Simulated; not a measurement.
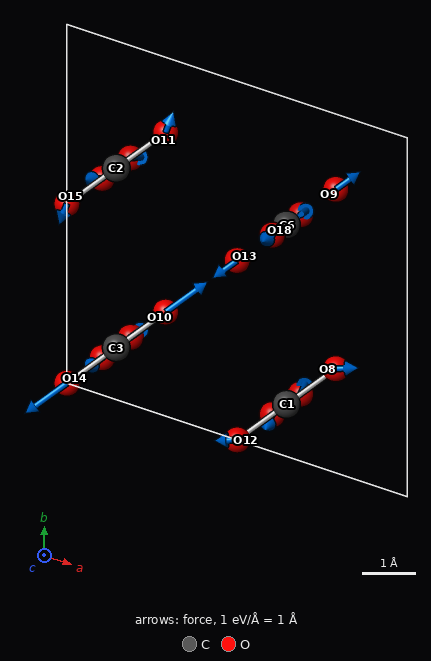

Starting geometry of a defect cell of composition C7O16 (cell charge −4) with the computed forces as blue arrows. Style: ball-and-stick. Shown: the cell of the calculation (origin shifted), along the c axis.

Case: C vacancy, atoms relaxed.

All numbers below come from DFT PBE+D3(BJ), scalar-relativistic, plane waves, PAW. Settings: plane-wave cutoff 420 eV; k-point mesh 4 × 4 × 4; occupations gaussian; smearing width 0.05 eV; no spin polarisation; atoms relaxed in a fixed cell; force threshold 0.02 eV/Å; at most 50 steps.

### What follows when this structure is relaxed?

It isn't relaxed: the largest force vector, on O atoms, is 1.03 eV/Å. The final displacements have little in common with the starting forces (cosine between the two patterns 0.13). The energy falls by 2.843 eV per cell of the calculation in 12 accepted moves (15 points after the start). The largest force component goes from 0.81 to 0.0041 eV/Å. The line search rejected the trial steps at points 10, 12 of the run, counted from 0. 1 step only repeated the SCF at the same geometry. The largest moves, 1.65 Å, are those of O atoms. C stays in place. The cell stays as it was. Among the contacts that change: C–O 1.169 → 1.175 Å.

Limits of the set-up: the periodic images lie only 7.5 Å apart, so the values are limited by the cell's size; the cell is charged, on a uniform background, and energies carry no finite-size correction.

Timing: the PBE+D3(BJ) relaxation behind this (23 atoms in its input) needed 6.3 min of wall time on 4 threads of Arm Neoverse V1, with a peak memory of 1.4 GiB. Command: `dft run input.yaml --threads 4 --pin off --max-ram 9216MiB --backend cpu --events-out ev --progress --plain --runs-dir out`. The host was shared, and the program was a development build.
